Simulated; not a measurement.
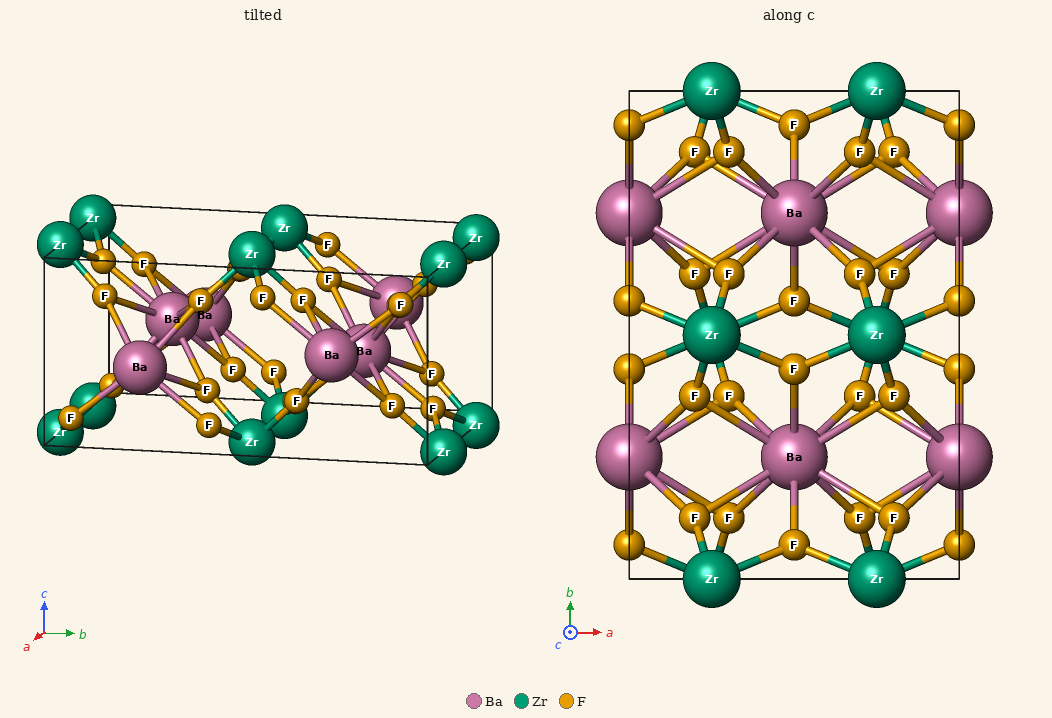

Crystal structure, ball-and-stick style, seen slightly off an axis and along the c axis. The frame is the conventional unit cell; atoms at its boundary are shown with their periodic copies. Cell: a = 7.67 Å, b = 11.35 Å, c = 5.51 Å, α = 90.00°, β = 90.00°, γ = 90.00°.

The structure is a measured structure from the Crystallography Open Database, scaled to 99.7 % of the listed volume; no relaxation was done. It was run through an electronic-structure code as a DFT input.

What structure is drawn here?

Formula: BaZrF$_{6}$. Its lattice is base-centred orthorhombic, its space group Cmme (No. 67). Atoms per cell: 32 (4 Ba, 4 Zr, 24 F). The coordination shell of Ba holds ten F at about 2.6 to 2.9 Å. The neighbours of Zr are eight F at about 2.0 to 2.2 Å. F takes two kinds of site: 8m with two Zr and one Ba in a distorted trigonal planar arrangement (about 2.2 Å to Zr, 2.6 Å to Ba); 16o with two Ba and one Zr (about 2.7 to 2.9 Å to Ba, 2.0 Å to Zr). Not all metal-metal contacts are counted. With all bonds counted the structure is a three-dimensional framework. Leaving out the bonds to Ba, what remains is ZrF6 chains along [100].

Setup: unnamed code, DFT, PAW plane waves, PBE; a kinetic-energy cutoff of 420 eV, k-points about 0.25 Å⁻¹ apart, Fermi-Dirac smearing of 0.1 eV, no spin polarisation.

What is the band gap, if any?

An insulator at this level, with a gap of 6.84 eV on the k-mesh.

What does a Bader analysis give?

Ba +1.74 e; Zr +2.81 e; F -0.76 e.

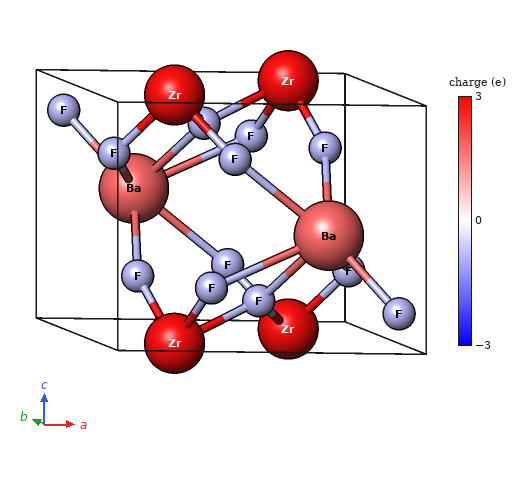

The atoms coloured by those charges. The run's cell of 16 atoms is drawn, so axes and origin can differ from the first picture.

Does the calculation find this structure at rest?

No. The largest force is 0.79 eV/Å, on F. The pressure is 4.9 GPa, so the cell would expand.

Time and hardware: the run behind this (16 atoms in its input) took 83 s on one thread (processor not recorded). The program was a development build.
